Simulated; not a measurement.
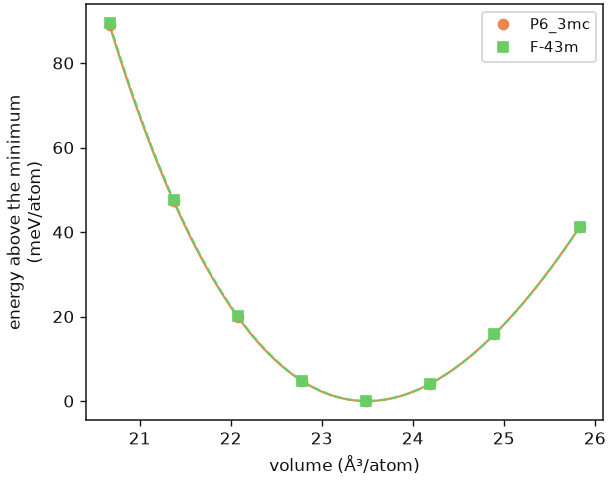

The plot gives the computed energy above the minimum against volume, with one curve for each structure, for AlAs. Each energy curve has its own zero, so the curves don't rank the structures.

Calculation: third-order Birch-Murnaghan fit to density functional energies at scaled volumes of the given relaxed cell, shape and atoms relaxed at each volume (as far as symmetry leaves them free); energies count from the fitted minimum; plane waves with PAW datasets, Γ-centred k mesh. Level: PBE, no spin polarisation.

wave cutoff 420 eV; occupations Gaussian; smearing width 0.02 eV.

Settings that differ: P6_3mc: k mesh 9×9×4; F-43m: k mesh 8×8×8.

Caveats: odd k mesh can miss points on the zone edge (P6_3mc).

Cost: 16 of the runs behind this (inputs of 2 to 4 atoms) took 1.8 to 24 s of wall time each (median 9.6 s), on one thread of Arm Neoverse V1 or Arm Neoverse V2. The hosts were shared, so the times are rough. The program was a development build.
